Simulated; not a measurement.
# What a change does: single-point calculation on TaN

System: TaN (P-6m2, 2 atoms in the cell).
Method of run A: DFT PBE, scalar-relativistic, plane waves, PAW, no spin polarisation.

The structure derives from an entry of the Crystallography Open Database. Text and figures count atoms from 1; the logs count them from 0 in places.

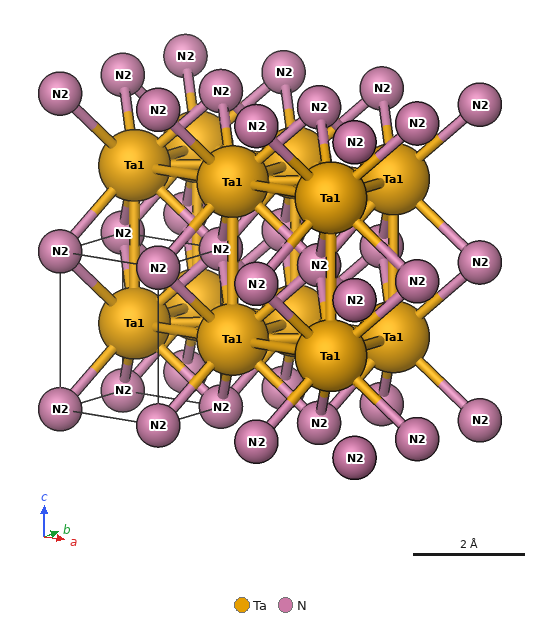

Figure 1. The structure (ball-and-stick view of the cell of the calculation, repeated 3 × 2 × 2, seen slightly off an axis; atoms are numbered from 1 in the order of the input). Near neighbours in the crystal (not all of them lie inside the picture): Ta has 6 N at 2.23 Å and 8 Ta at 2.88 to 2.94 Å; N has 6 Ta at 2.23 Å.

**Input, run A**
```yaml
crystal:
  lattice:
    - [2.938, 0.0, 0.0]
    - [-1.469, 2.5443826363, 0.0]
    - [0.0, 0.0, 2.883]
  atoms:
    - { symbol: Ta, position: [0.3333333333, 0.6666666667, 0.5] }
    - { symbol: "N", position: [0.0, 0.0, 0.0] }
basis:
  ecutwfc: 420
kpoints:
  mp_grid: { grid: [18, 18, 14] }
hamiltonian:
  xc: pbe
scf:
  occupations: { method: gaussian, width: 0.1 }
output:
  forces: true
  stress: true
  eigenvalues: true
  populations: true
```

Launched with:
```bash
dft run input.yaml --threads 1 --pin off --max-ram 2560MiB --backend cpu --events-out ev --progress --plain --runs-dir out
```

Hardware: 1 thread of AMD EPYC (Zen 3), 64 GiB of memory available, shared host.

**Output, shortened to warnings, some set-up lines, iterations and results (run A)**
```
Basis set: ecut = 420 eV, 405 PW (Γ), exchange–correlation on 40×40×40 points (8 copies of the dense FFT grid, shifted against one another)
Symmetry: 12 space group operations
k-points: 296 of 4536 (time reversal used)
Initial density: superposition of atomic densities (neutral atoms: chi_scale 0, normalization atom), corrected by the library's trained network
[...]
SCF iter   1: F=—  HF=-10318.523326 eV  |F-HF|=—  |Δ(HF+E_count)|=         —  Δρ=7.95e-3  dr2=5.99e-3  ethr=1.77e-3  ⟨swp⟩=5.6  Hψ=19139  notcnv=0
SCF iter   2: F=—  HF=-10318.524901 eV  |F-HF|=—  |Δ(HF+E_count)|=   1.57e-3  Δρ=4.91e-3  dr2=2.96e-3  ethr=3.33e-5  ⟨swp⟩=2.0  Hψ=7058  notcnv=0
SCF iter   3: F=—  HF=-10318.525215 eV  |F-HF|=—  |Δ(HF+E_count)|=   3.14e-4  Δρ=8.09e-4  dr2=5.23e-5  ethr=1.64e-5  ⟨swp⟩=2.4  Hψ=5798  notcnv=0
SCF iter   4: F=—  HF=-10318.525214 eV  |F-HF|=—  |Δ(HF+E_count)|=   7.37e-7  Δρ=1.22e-4  dr2=1.96e-6  ethr=2.91e-7  ⟨swp⟩=2.0  Hψ=6439  notcnv=0
SCF iter   5: F=-10318.525214 eV  HF=-10318.525214 eV  |F-HF|=3.66e-8  |Δ(HF+E_count)|=   2.92e-7  Δρ=2.04e-5  dr2=8.41e-8  ethr=1.09e-8  ⟨swp⟩=2.2  Hψ=5358  notcnv=0
SCF iter   6: F=-10318.525214 eV  HF=-10318.525214 eV  |F-HF|=3.69e-10  |Δ(HF+E_count)|=  2.07e-10  Δρ=4.63e-6  dr2=2.34e-9  ethr=4.67e-10  ⟨swp⟩=3.0  Hψ=14368  notcnv=0
SCF 1 converged in 6 iterations: F = -10318.525214 eV  dr2 = 2.34e-9
SCF converged after 6 iterations
Free energy (F): -10318.525214 eV
Harris-Foulkes:  -10318.525214 eV  (|F-HF|=3.69e-10)
Internal energy: -10318.524962 eV  (E = F + TS)
E sigma→0 (E₀):  -10318.525088 eV
Entropy (-TS):   -0.000251 eV (-0.126 meV/atom)
Fermi energy:    20.242288 eV
--- Per-component energies (eV) ---
  E_band       = -52.010763
  E_kinetic    = 499.832613
  E_local      = -603.132804  (includes V_loc(G=0)·N_el)
  E_nonlocal   = 59.778410
  E_hartree    = 203.437698
  E_xc         = -280.131126
  E_vxc        = -282.611099  (∫ρ·V_xc dr)
  E_paw        = -8524.286831  (= ΣΔE_a)
  E_vpaw       = -132.752474  (= ΣTr[D̂ρ^β])
  E_aug_tail   = 0.000201  (compensation charges beyond the density's cutoff)
  E_ewald      = -1674.023123
  E_smearing   = -0.000251  (= −TS)
  E_closure    = 0.000000  (closes the sum)
  Σ components = -10318.525214   (vs F -10318.525214, Δ=0.00e0)
--- Forces (eV/Å), atoms counted from 1 ---
  atom   1  Ta     0.00000000     0.00000000     0.00000000
  atom   2  N      0.00000000     0.00000000     0.00000000
  max |Σ_I F_I| component: 7.03e-16 eV/Å
--- Stress (GPa, compression-positive) ---
        4.303785      -0.000000       0.000000
        0.000000       4.303785       0.000000
        0.000000       0.000000       5.450834
  P = ⅓ Tr σ = 4.6861 GPa (46.861 kbar)
--- Löwdin populations: 2 sites ---
  site symbol       q [e]
     0     Ta     12.2279
     1      N      5.6844
  spilling = 0.004869 (of n_electrons = 18.000000)
```

For run B the input was changed thus:
```diff
-    - [2.938, 0.0, 0.0]
-    - [-1.469, 2.5443826363, 0.0]
-    - [0.0, 0.0, 2.883]
+    - [2.9811384365, 0.0, 0.0]
+    - [-1.4905692183, 2.5817416182, 0.0]
+    - [0.0, 0.0, 2.9230449598]
+  convergence: { dr2_threshold: 1.0e-11 }
+  mixing: { preconditioner: none }
-  populations: true
```

What does this change do to the results?

With the same functional and potentials, run B lies 7.7 meV per atom higher. The pressure goes from 4.69 to −9.33 GPa. The volume per atom goes from 10.78 to 11.25 Å³. The SCF takes 8 iterations against 6.

**Output, shortened to warnings, some set-up lines, iterations and results (run B)**
```
Basis set: ecut = 420 eV, 405 PW (Γ), exchange–correlation on 40×40×40 points (8 copies of the dense FFT grid, shifted against one another)
Symmetry: 12 space group operations
k-points: 296 of 4536 (time reversal used)
Initial density: superposition of atomic densities (neutral atoms: chi_scale 0, normalization atom), corrected by the library's trained network
[...]
SCF iter   1: F=—  HF=-10318.508098 eV  |F-HF|=—  |Δ(HF+E_count)|=         —  Δρ=7.36e-3  dr2=4.79e-3  ethr=1.77e-3  ⟨swp⟩=5.7  Hψ=19223  notcnv=0
SCF iter   2: F=—  HF=-10318.509347 eV  |F-HF|=—  |Δ(HF+E_count)|=   1.25e-3  Δρ=3.84e-3  dr2=1.33e-3  ethr=2.66e-5  ⟨swp⟩=1.9  Hψ=7140  notcnv=0
SCF iter   3: F=—  HF=-10318.510391 eV  |F-HF|=—  |Δ(HF+E_count)|=   1.04e-3  Δρ=3.06e-3  dr2=2.27e-3  ethr=7.39e-6  ⟨swp⟩=2.0  Hψ=5313  notcnv=0
SCF iter   4: F=—  HF=-10318.509889 eV  |F-HF|=—  |Δ(HF+E_count)|=   5.02e-4  Δρ=2.30e-4  dr2=6.20e-6  ethr=7.39e-6  ⟨swp⟩=2.0  Hψ=5169  notcnv=0
SCF iter   5: F=—  HF=-10318.509897 eV  |F-HF|=—  |Δ(HF+E_count)|=   8.40e-6  Δρ=6.36e-5  dr2=3.10e-7  ethr=3.44e-8  ⟨swp⟩=2.0  Hψ=5521  notcnv=0
SCF iter   6: F=—  HF=-10318.509898 eV  |F-HF|=—  |Δ(HF+E_count)|=   5.12e-7  Δρ=1.44e-5  dr2=1.75e-8  ethr=1.72e-9  ⟨swp⟩=2.9  Hψ=6126  notcnv=0
SCF iter   7: F=—  HF=-10318.509898 eV  |F-HF|=—  |Δ(HF+E_count)|=   1.79e-8  Δρ=1.44e-6  dr2=2.40e-10  ethr=9.74e-11  ⟨swp⟩=2.2  Hψ=5535  notcnv=0
SCF iter   8: F=-10318.509898 eV  HF=-10318.509898 eV  |F-HF|=1.82e-12  |Δ(HF+E_count)|=  5.82e-11  Δρ=2.10e-7  dr2=3.81e-12  ethr=1.00e-12  ⟨swp⟩=4.6  Hψ=18738  notcnv=0
SCF 1 converged in 8 iterations: F = -10318.509898 eV  dr2 = 3.81e-12
SCF converged after 8 iterations
Free energy (F): -10318.509898 eV
Harris-Foulkes:  -10318.509898 eV  (|F-HF|=1.82e-12)
Internal energy: -10318.509634 eV  (E = F + TS)
E sigma→0 (E₀):  -10318.509766 eV
Entropy (-TS):   -0.000264 eV (-0.132 meV/atom)
Fermi energy:    19.302901 eV
--- Per-component energies (eV) ---
  E_band       = -68.094573
  E_kinetic    = 496.548775
  E_local      = -631.825363  (includes V_loc(G=0)·N_el)
  E_nonlocal   = 59.159734
  E_hartree    = 210.735600
  E_xc         = -279.165490
  E_vxc        = -281.327848  (∫ρ·V_xc dr)
  E_paw        = -8523.768153  (= ΣΔE_a)
  E_vpaw       = -132.121308  (= ΣTr[D̂ρ^β])
  E_aug_tail   = 0.000213  (compensation charges beyond the density's cutoff)
  E_ewald      = -1650.194951
  E_smearing   = -0.000264  (= −TS)
  E_closure    = 0.000000  (closes the sum)
  Σ components = -10318.509898   (vs F -10318.509898, Δ=0.00e0)
--- Forces (eV/Å), atoms counted from 1 ---
  atom   1  Ta     0.00000000     0.00000000    -0.00000000
  atom   2  N      0.00000000     0.00000000    -0.00000000
  max |Σ_I F_I| component: 6.66e-16 eV/Å
--- Stress (GPa, compression-positive) ---
       -9.320627       0.000000       0.000000
        0.000000      -9.320627       0.000000
        0.000000       0.000000      -9.333803
  P = ⅓ Tr σ = -9.3250 GPa (-93.250 kbar)
```

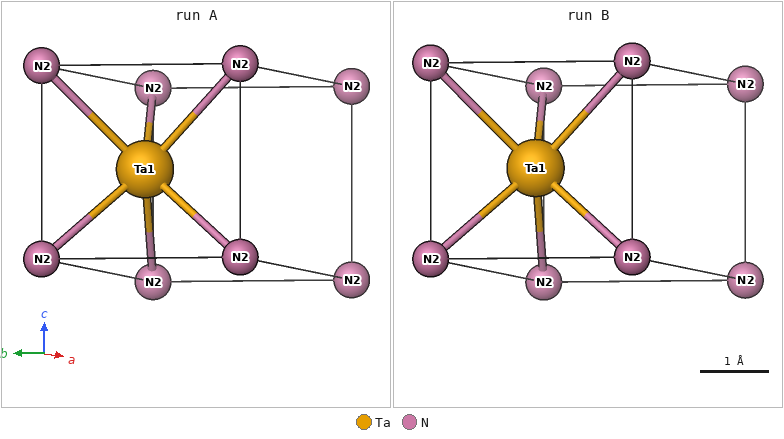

Figure 2. The two input geometries at one scale (ball-and-stick view of the cell of the calculation, seen at an oblique angle). The atoms keep their places relative to the cell (all moves are under 0.005 Å). The drawn cell changes as follows: a = b 2.938 → 2.981 Å (+1.5 %), c 2.883 → 2.923 Å (+1.4 %); the volume changes by +4.4 %. Among the contacts that change: Ta1–Ta1 2.938 → 2.981 Å, Ta1–N2 2.226 → 2.258 Å.

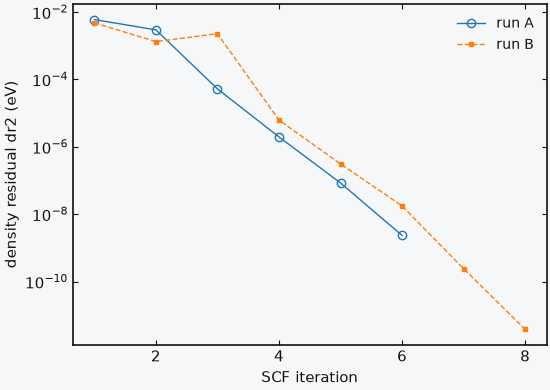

Figure 3. Convergence of the two runs: density residual dr2 against the SCF iteration. Run A takes 6 iterations in all, and run B takes 8.

**The two runs side by side**

| quantity | run A | run B |
| --- | --- | --- |
| outcome | converged | converged |
| free energy per atom (eV) | −5159.2626 | −5159.2549 |
| gap on the mesh (eV) | 0.00 | 0.00 |
| pressure (GPa) | 4.69 | −9.33 |
| volume per atom (Å³) | 10.78 | 11.25 |
| largest force (eV/Å) | 0.000 | 0.000 |
| SCF iterations | 6 | 8 |
| irreducible k-points | 296 | 296 |
| plane waves at Γ | 405 | 405 |
| wall time (shared host) | 19 s | 14 s |

For both runs: Spin–orbit coupling is left out, which matters for Ta. For run B: The cell is under a tension of 9.3 GPa at this level, so it is not at its volume of zero pressure.
